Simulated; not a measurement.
```yaml
crystal:
  lattice:
    - [3.99812, 0.00000, 0.00000]
    - [-1.99906, 3.46247, 0.00000]
    - [0.00000, 0.00000, 7.08220]
  atoms:
    - { symbol: Eu, position: [0.00000, 0.00000, 0.00000] }
    - { symbol: Mn, position: [0.33333, 0.66667, 0.61356] }
    - { symbol: Mn, position: [0.66667, 0.33333, 0.38644] }
    - { symbol: As, position: [0.33333, 0.66667, 0.27330] }
    - { symbol: As, position: [0.66667, 0.33333, 0.72670] }
```

Space group P-3m1; started from the EuMn2As2 prototype; the SCF solution may not be the lowest one; no Hubbard U on the f states and no spin–orbit coupling; the program warned that another magnetic order may lie lower and a starting moment wasn't kept; spin-polarised.

Method: DFT PBE, scalar-relativistic, plane waves, PAW.

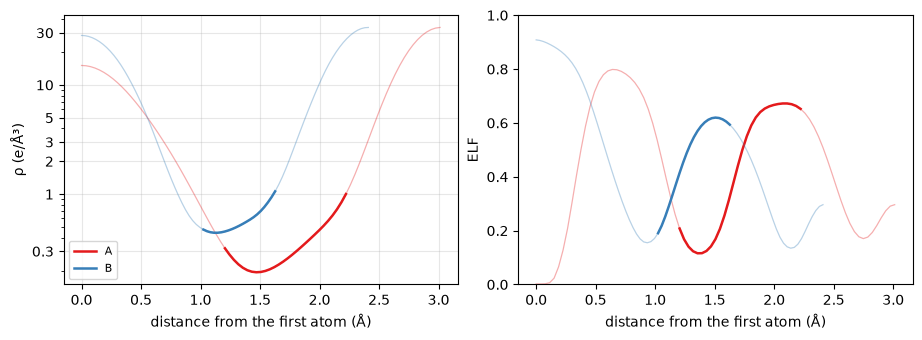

EuMn$_{2}$As$_{2}$. Valence pseudo-density and electron localisation function along straight lines between neighbouring atoms. Thin, pale parts lie inside the atomic spheres.

Core electrons are frozen (PAW), and the valence fields are smoothed inside the atomic spheres.

Which curve belongs to which contact (Eu–As and Mn–As)? The first atom named is at distance zero.

Curve A: Eu–As (3.01 Å): ρ at the midpoint is about 0.19 e/Å³; the ELF is about 0.15 at the midpoint. Curve B: Mn–As (2.41 Å): ρ is about 0.46 e/Å³ halfway; the ELF is about 0.40 at the midpoint.

The PBE single point behind this (5 atoms in its input) took 9.5 s of wall time on 4 threads of AMD EPYC 7R43 (Zen 3), with a peak memory of 0.74 GiB. Command: `dft run input.yaml --threads 4 --pin off --max-ram 7168MiB --backend cpu --events-out ev --progress --plain --runs-dir out`. The host was shared with other jobs. The program was a development build.
